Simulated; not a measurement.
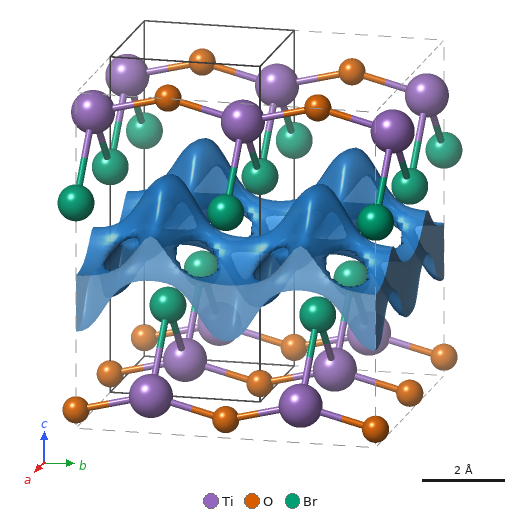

Crystal voids of TiBrO (Pmmn): the blue surface encloses the regions where the procrystal electron density, the sum of the densities of spherically averaged neutral Hartree-Fock atoms, is below 0.005 e/bohr³ (2×2×1 cells, view slightly off an axis). No self-consistent density enters. Pale faces close the region where the drawn box cuts it. The usual level for crystal voids is 0.002 e/bohr³; this crystal has almost no region below it, so a higher level is used, which marks the interstitial space of lowest density.

The cell is taken from the input geometry of an electronic-structure calculation (not necessarily at equilibrium).

```yaml
crystal:
  lattice:
    - [3.48700, 0.00000, 0.00000]
    - [0.00000, 3.78700, 0.00000]
    - [0.00000, 0.00000, 8.52900]
  atoms:
    - { symbol: Ti, position: [0.00000, 0.50000, 0.11080] }
    - { symbol: Ti, position: [0.50000, 0.00000, 0.88920] }
    - { symbol: O, position: [0.50000, 0.50000, 0.94500] }
    - { symbol: O, position: [0.00000, 0.00000, 0.05500] }
    - { symbol: Br, position: [0.50000, 0.50000, 0.32800] }
    - { symbol: Br, position: [0.00000, 0.00000, 0.67200] }
```

What share of the cell is void by this measure?

The voids take about 8.2 % of the cell (9.3 Å³ of 112.6 Å³) and are bounded by about 36 Å² of surface per cell.

Are the voids connected in the whole crystal?

Where they connect, they form a two-dimensional network in layers parallel to (001).

How low does the density fall, and where?

To about 0.0024 e/bohr³ near 0.00, 0.00, 0.40 (fractional), 2.4 Å from the nearest nucleus.

At what density do the voids first join through the crystal?

At about 0.0034 e/bohr³, as one-dimensional channels along [100].

Timing: the run behind this (6 atoms in its input, 3 SCF iterations) was stopped at its time limit after 15 min of wall time on 2 threads (processor not recorded). The program was a development build.
